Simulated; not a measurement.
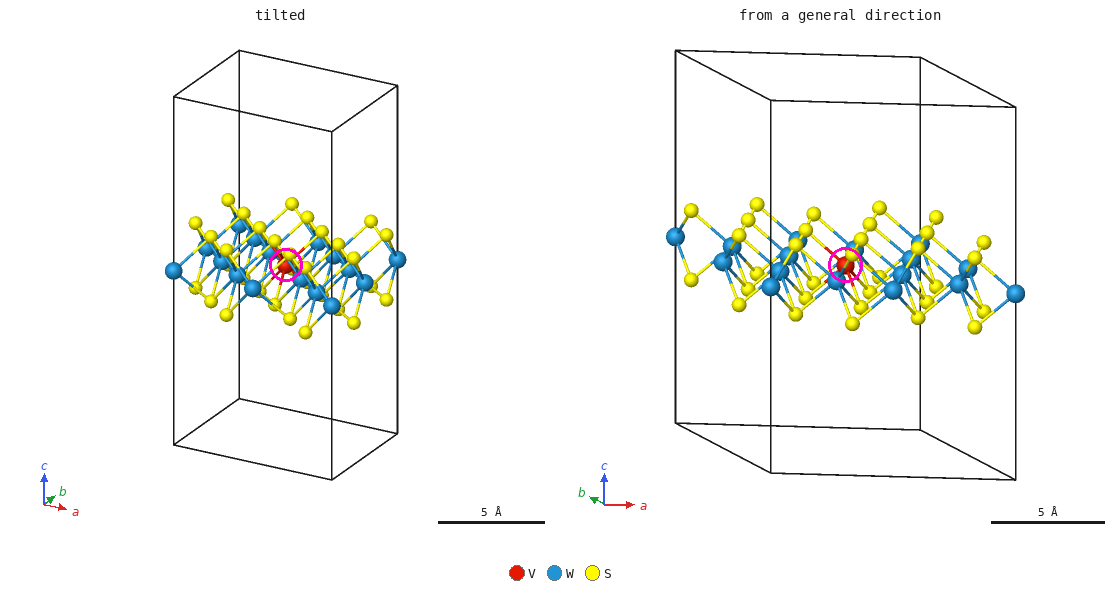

The figure gives a ball-and-stick picture of the atoms, viewed slightly off an axis and from a general direction. The supercell is drawn as a box. The host is WS$_{2}$, in a cell of 36 sites, and the cell carries a charge of -1. A ring marks the defect's site.

Where does the cell differ from the host, and how?

Vanadium on a tungsten site (a substitutional impurity). It is bonded to six S in a trigonal prismatic arrangement at about 2.4 Å. Not all metal-metal contacts are counted.

Run with DFT PBE+D3(BJ), scalar-relativistic, plane waves, PAW and these settings: a basis cut at 420 eV, Brillouin-zone sampling on a 2×2×2 mesh, Gaussian smearing of 0.01 eV, collinear spins.

Is the defect spin-polarised?

No net moment.

The atoms were relaxed in the host's cell with DFT PBE+D3(BJ), scalar-relativistic, plane waves, PAW.

Timing: the PBE+D3(BJ) relaxation behind this (36 atoms in its input) took 1.9 min on 4 threads of AMD EPYC 9R45 (Zen 5), with a peak memory of 8.2 GiB. The machine was shared, so the time is rough. The program was a development build.
